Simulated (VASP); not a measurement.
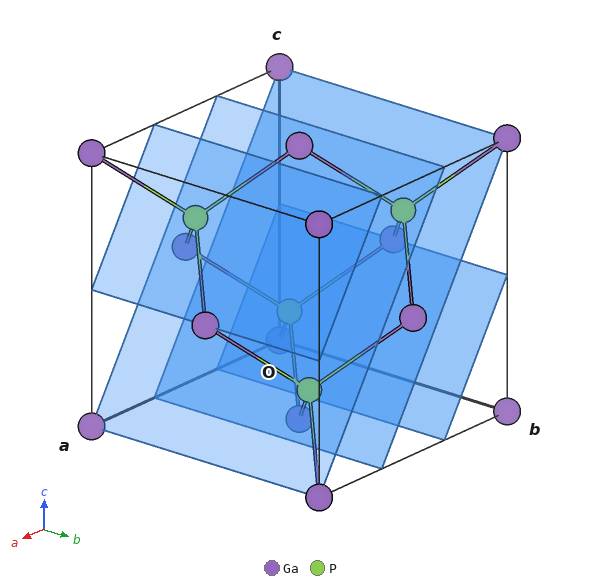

Crystal: GaP, coordinates from a relaxation with VASP Kohn-Sham DFT of a periodic cell, HSE06, VASP PAW PBE potentials, recommended (VASP 6.6.1). Every member of one family of equally spaced planes, hx + ky + lz = a whole number, that cuts the unit cell is shaded (one member passes through the origin O, touching the cell only at an edge or corner). All values are computed from the atomic coordinates in the standard setting (tolerance 0.002 Å).

a = 5.469 Å, b = 5.469 Å, c = 5.469 Å, α = 90.00°, β = 90.00°, γ = 90.00°.

Index the planes.

(3 0 2); the opposite sign names the same planes. The member next to the origin meets the axes a at 1/3, b never, c at 1/2.

What is the spacing?

d = 1.517 Å.

Which atoms of the cell lie in these planes (within 0.03 Å)?

2 of the 4 Ga.

Cost: the HSE06 cell relaxation behind this (2 atoms in its input) needed 14 min of wall time on one MPI rank of Intel Xeon Platinum 8259CL (Skylake/Cascade Lake). Launch command: `mpirun -np 1 vasp_std > vasp.out`. The host was shared with other jobs, which can slow a run.
